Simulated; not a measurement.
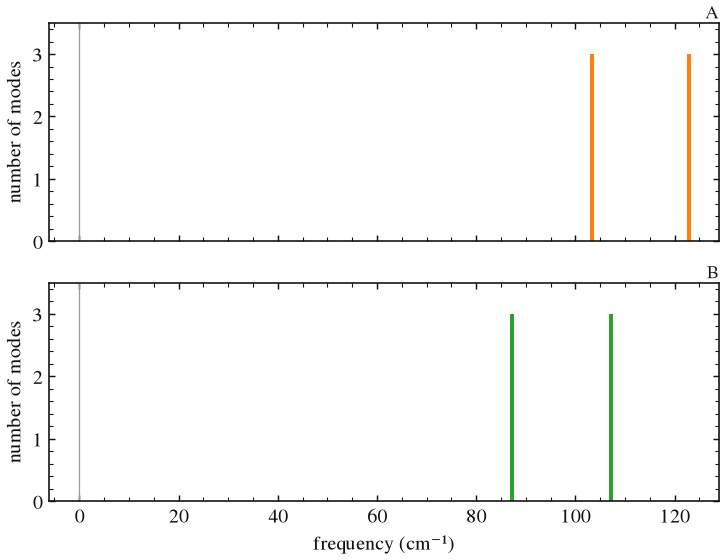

The figure compares two calculations of the zone-centre optical phonon frequencies (the three acoustic modes are left out). The first is for Sb₂Au, space group Fm-3m (No. 225).

The given structure:
```
CELL_PARAMETERS angstrom
0.00000 3.29686 3.29686
3.29686 0.00000 3.29686
3.29686 3.29686 0.00000
ATOMIC_POSITIONS crystal
Sb 0.25000 0.25000 0.25000
Sb 0.75000 0.75000 0.75000
Au 0.00000 0.00000 0.00000
```

Method: harmonic phonon frequencies at the zone centre with atoms at rest in the given cell, without the long-range term of polar modes, the three translations left out, imaginary frequencies are negative; plane waves with PAW datasets, Γ-centred k mesh. Level: LDA, no spin polarisation.

- wave cutoff: 420 eV
- k mesh: 12×12×12
- occupations: Fermi–Dirac
- smearing width: 0.15 eV
- pressure: 6 GPa
- phonon method: linear response

In the second, the cell is expanded by 6.0 % in volume, to 25.33 Å³/atom, with shape and atoms relaxed (pressure 0 GPa against 6).

Question: Which of A and B is the second calculation, and what did the change do?

Answer: B. The highest mode falls from 122.8 to 107.1 cm⁻¹ (−13 %) and the lowest optical mode falls from 103.3 to 87.3 cm⁻¹ (−15 %). The shift of the highest mode amounts to a Grüneisen parameter of 2.33.

For both, limits of the calculation: metal sensitive to the k mesh.

Time and hardware: of two timed runs behind this (LDA phonon), the shorter took 1.9 min of wall time and the longer 3.2 min, on one thread of Arm Neoverse N1 or Arm Neoverse V1. Launch command: `dft run input.yaml --threads 1 --pin off --max-ram 3072MiB --backend cpu --events-out ev --progress --plain --runs-dir out`. The hosts were shared with other jobs. The program was a development build.
